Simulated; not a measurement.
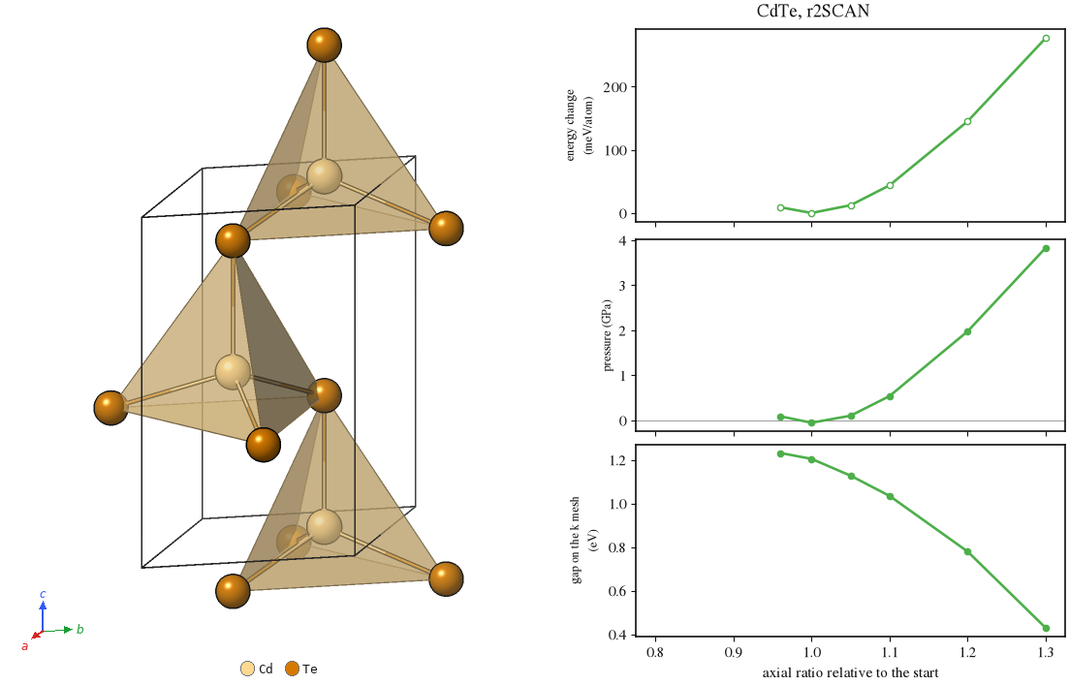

The plot gives the computed energy change, pressure and gap on the k mesh against relative axial ratio for CdTe, space group P6_3mc (No. 186). The cell is drawn beside the plot.

Starting cell:
```xyz
4
Lattice="4.6333 0.0000 0.0000 -2.3166 4.0125 0.0000 0.0000 0.0000 7.6024" Properties=species:S:1:pos:R:3 pbc="T T T"
Cd    0.0000    2.6750    0.0028
Cd    2.3166    1.3375    3.8040
Te    0.0000    2.6750    2.8481
Te    2.3166    1.3375    6.6494
```

Method: deformation of a crystal at fixed volume, lengths along the axis scaled against those across it, fractional coordinates fixed, by plane-wave density functional theory with PAW datasets, free energies less that of the undisturbed cell, pressure positive in compression; scalar-relativistic. Level: r2SCAN, no spin polarisation.

```csv
setting,value
wave cutoff,520 eV
k mesh,6×6×4
occupations,Gaussian
smearing width,0.05 eV
k shift,"(0, 0, 0) (mesh steps)"
start,as given
path,axial
axis direction,"(0, 0, 1) (Cartesian unit vector)"
```

The points at relative axial ratio 0.80, 0.85 and 0.92 are left out of the plot. What values does the calculation give there?

```tsv
axial ratio relative to the start	energy change (meV/atom)	pressure (GPa)	gap on the k mesh (eV)
0.80	343	4.440	1.011
0.85	169	2.242	1.253
0.92	40	0.528	1.233
```

Note: reference crystal is not relaxed; the atomic fractions, and in a volume scan the shape, are frozen while scaling, which makes layered, chain and framework solids too stiff.

Run times: 9 of the runs behind this (r2SCAN single point; inputs of 4 atoms) took 44 to 57 s of wall time each (median 46 s), on one thread of AMD EPYC (Zen 3). Launch command: `dft run input.yaml --threads 1 --pin off --max-ram 2560MiB --backend cpu --events-out ev --progress --plain --runs-dir out`. The hosts were shared, and the program was a development build.
